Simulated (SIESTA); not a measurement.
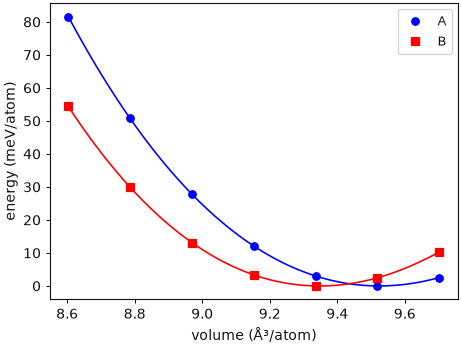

The picture above shows the energy against volume, with one curve for each functional, for C (space group C2/m). The labels are replaced by letters. In alphabetical order the cases are: LDA; PBEsol.

Calculation (SIESTA 5.4.2): DFT in numerical atomic orbitals with pseudopotentials, no spin polarisation; energies at scaled volumes of the given cell, shape and fractions fixed, counted from the fit's minimum, third-order Birch-Murnaghan fit. All runs: no spin polarisation.

k mesh 13×13×8; occupations Fermi–Dirac; smearing width 0.05 eV; potentials PseudoDojo 0.4 standard, converted to PSML, two zetas on semicore shells.

Which letter stands for which functional?

A: PBEsol; B: LDA.

Limits of the calculation: mulliken charges mean little with such far-reaching orbitals; the atomic fractions, and in a volume scan the shape, are frozen while scaling, which makes layered, chain and framework solids too stiff.

Wall-clock times with 2 atoms in the input: LDA single point (7 runs), 22 to 29 s each; PBEsol single point (7 runs), 23 to 29 s each; LDA equation of state, 2.9 min; PBEsol equation of state, 3.1 min. They ran on one thread of Arm Neoverse V1. Each time covers all that its run computed. The hosts were shared with other jobs.
